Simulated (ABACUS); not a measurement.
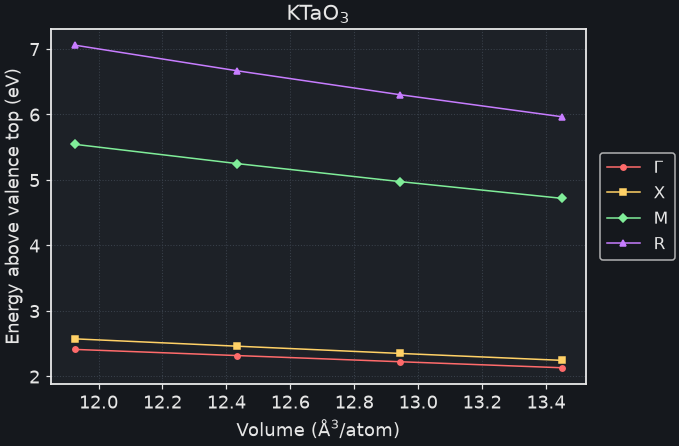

Lowest conduction level at each named k point, counted from the valence-band top at R.

System: cubic perovskite-type KTaO3, space group Pm-3m, 5 atoms in the cell. The cell is scaled uniformly. Computed with ABACUS: r2SCAN, SG15 ONCV 1.2 PBE, no spin polarisation, no spin-orbit coupling, 4×4×4 k mesh, 1320 eV cutoff, Fermi-Dirac smearing of 0.05 eV.

Q: How does each level move from 11.93 Å³/atom to 13.45 Å³/atom?

A: Γ falls by 0.28 eV, X falls by 0.32 eV, M falls by 0.82 eV and R falls by 1.09 eV.

Q: What are the deformation potentials dE/d ln V?

A: Straight lines against ln V have slopes of −2.3 eV at Γ, −2.7 eV at X, −6.9 eV at M and −9.1 eV at R.

The values:
| volume | Γ (eV) | X (eV) | M (eV) | R (eV) |
| --- | --- | --- | --- | --- |
| 11.93 Å³/atom | 2.41 | 2.57 | 5.54 | 7.06 |
| 12.43 Å³/atom | 2.32 | 2.46 | 5.25 | 6.67 |
| 12.94 Å³/atom | 2.23 | 2.35 | 4.98 | 6.30 |
| 13.45 Å³/atom | 2.13 | 2.25 | 4.72 | 5.97 |

The potentials were made for another functional. Spin-orbit coupling is left out, which matters for Ta. LDA, GGA and most meta-GGA functionals understate gaps. The lowest empty level at Γ is threefold here, not the s-like one.

Run times: 4 timed runs behind this (r2SCAN equation of state; inputs of 5 atoms) took 25 to 34 s of wall time each, on 4 MPI ranks of Intel Xeon 6975P-C (Granite Rapids). Launch command: `OMP_NUM_THREADS=1 mpirun -np 4 abacus > log`. The hosts were shared with other jobs.
